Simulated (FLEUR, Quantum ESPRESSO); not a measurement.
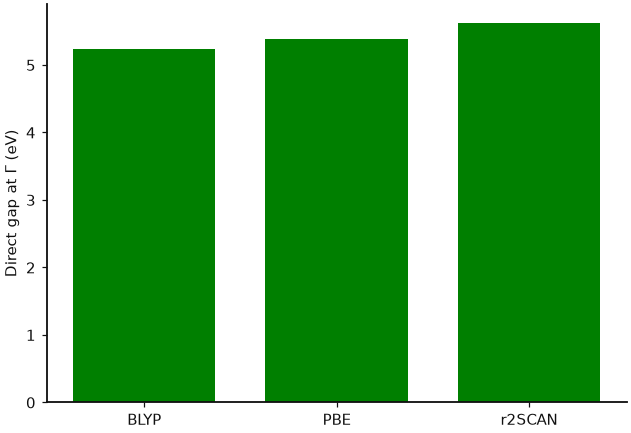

Direct gap at Γ, by several methods on one cell of rocksalt SnTe, space group Fm-3m (No. 225), 2 atoms in the primitive cell; cubic a = 6.385 Å. All runs are without spin-orbit coupling and carry no moments. The smallest gap is indirect or lies off these points.

Q: How do the methods rank at Γ?

A: From low to high: BLYP 5.24, PBE 5.38, r2SCAN 5.62 eV.

```csv
method,program,Γ (eV)
BLYP,FLEUR,5.24
PBE,Quantum ESPRESSO,5.38
r2SCAN,Quantum ESPRESSO,5.62
```

Settings. BLYP: all-electron, 7×7×7 k mesh, Fermi-Dirac smearing of 0.05 eV (FLEUR MaX-R8.1 (later development tree)). PBE: SSSP 1.3 efficiency PBE, 7×7×7 k mesh, 816 eV cutoff, Fermi-Dirac smearing of 0.05 eV (Quantum ESPRESSO 7.5). r2SCAN: SG15 PBE 1.2, 5×5×5 k mesh, 952 eV cutoff, Fermi-Dirac smearing of 0.05 eV (Quantum ESPRESSO 7.5).

These are three of the 10 methods that were run on this cell. Runs that lie over 0.07 eV from the median of the programs for their method weren't drawn. The runs come from different programs and meshes, which adds differences of its own. Spin-orbit coupling is left out, which matters for Te and Sn. LDA, GGA and most meta-GGA functionals understate gaps. r2SCAN: the potentials were made for another functional. Over all k points computed the smallest gap is 0.71 eV in BLYP, 0.67 eV in PBE and 1.08 eV in r2SCAN, and a mesh with an odd division can miss a smaller one.

Wall time of the runs with 2 atoms in the input: PBE single point in Quantum ESPRESSO, 59 s on one thread of Arm Neoverse N1; r2SCAN single point in Quantum ESPRESSO, 79 s on 4 MPI ranks of Arm Neoverse V2. Each time covers all that its run computed. The hosts were shared with other jobs, which can slow a run.
